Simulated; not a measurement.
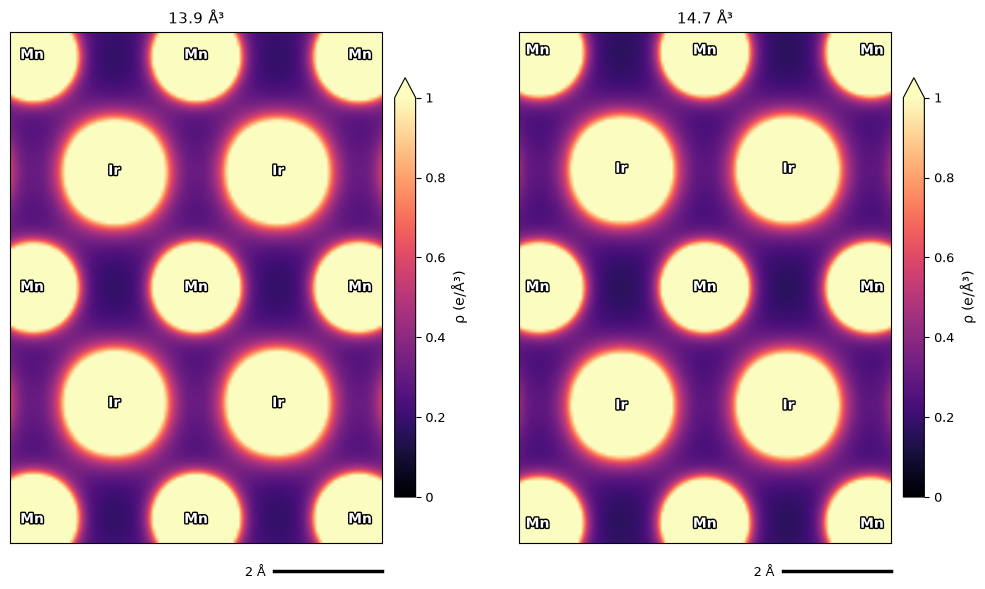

MnIr. The valence electron density of cells scaled evenly to different volumes (given per atom above each panel), on the (11̄0) plane of each (indices in the axes of the cell below), at one length scale and on one colour scale.

Spin-polarised.

Theory: DFT r2SCAN, scalar-relativistic, plane waves, PAW.

In a PAW calculation such maps are meaningful between the atoms, not at the nuclei.

The largest cell:

```cif
data_structure
_symmetry_space_group_name_H-M 'P 1'
_symmetry_Int_Tables_number 1
_cell_length_a 3.0897
_cell_length_b 3.0897
_cell_length_c 3.0862
_cell_angle_alpha 90.000
_cell_angle_beta 90.000
_cell_angle_gamma 90.000
_cell_volume 29.46
loop_
_atom_site_label
_atom_site_type_symbol
_atom_site_fract_x
_atom_site_fract_y
_atom_site_fract_z
_atom_site_occupancy
Mn1 Mn 0.50000 0.50000 0.50000 1
Ir1 Ir 0.00000 0.00000 0.00000 1
```

| volume (Å³/atom) | Mn–Ir contact in the plane (Å) | ρ at its midpoint (e/Å³) | pressure (GPa) | largest moment (μB) | 
| --- | --- | --- | --- | --- |
| 13.90 | 2.623 | 0.392 | 0.0 | 3.62 | 
| 14.31 | 2.649 | ? | ? | ? | 
| 14.73 | 2.675 | 0.359 | −11.8 | 3.73 | 

Question: Estimate the missing row, and compare with the calculation.

Answer: Over the known rows ln ρ falls by 1.69 per Å of Mn–Ir distance (the line through the two), which gives 0.375 e/Å³ at 2.649 Å; the calculation gives 0.375 e/Å³. For the pressure, a straight line in volume between the neighbouring rows gives −5.8 GPa; the calculation gives −6.5, lower because pressure rises ever faster on compression. For the largest moment, a straight line in volume between the neighbouring rows gives 3.67 μB; the calculation gives 3.67.

Timing: 3 timed runs behind this (inputs of 2 atoms) took 2.7 to 3.8 min of wall time each, on one thread of AMD EPYC (Zen 3). Launch command: `dft run input.yaml --threads 1 --pin off --max-ram 2560MiB --backend cpu --events-out ev --progress --plain --runs-dir out`. The hosts were shared, so the times are rough. The program was a development build.
